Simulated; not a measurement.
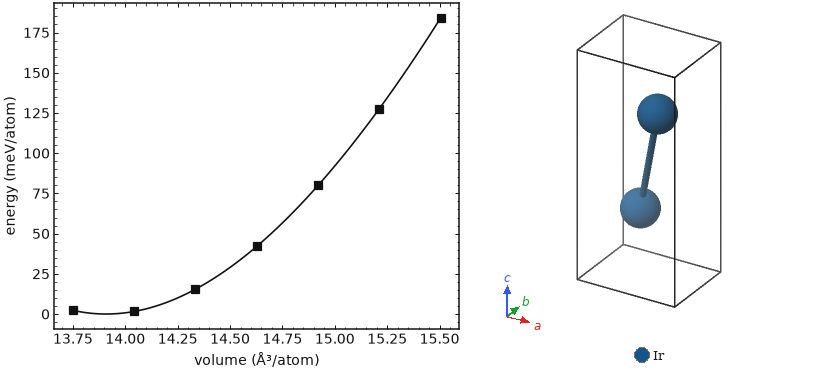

Caption: Energy against volume for Ir, space group P6_3/mmc (No. 194). The conventional cell is drawn beside the plot.

A third-order Birch–Murnaghan fit gives V0 = 13.91 Å³/atom, B0 = 401 GPa and B′ = 5.1. The energy is 2 meV/atom at volume 13.75 Å³/atom and 184 meV/atom at 15.50 Å³/atom; the lowest computed point is at volume 14.04 Å³/atom (2 meV/atom).

Method: all-electron LAPW DFT, no spin polarisation; energies at scaled volumes of the given cell, shape and fractions fixed, counted from the fit's minimum, third-order Birch-Murnaghan fit. Level: LDA.

k mesh 11×11×6; occupations Fermi–Dirac; smearing width 0.05 eV; potentials all electron LAPW, scalar relativistic; program settings basis error eV/atom 0.001.

Starting cell:
```yaml
crystal:
  lattice:
    - [2.75138, 0.00000, 0.00000]
    - [-1.37569, 2.38276, 0.00000]
    - [0.00000, 0.00000, 4.46229]
  atoms:
    - { symbol: Ir, position: [0.33333, 0.66667, 0.25000] }
    - { symbol: Ir, position: [0.66667, 0.33333, 0.75000] }
```

Caveats: the atomic fractions, and in a volume scan the shape, are frozen while scaling, which makes layered, chain and framework solids too stiff.

Run time: a run of the LDA equation of state behind this (2 atoms in its input) needed 3.9 min of wall time on one thread of Intel Xeon at 2.7 GHz. The host was shared, and the program was a development build.
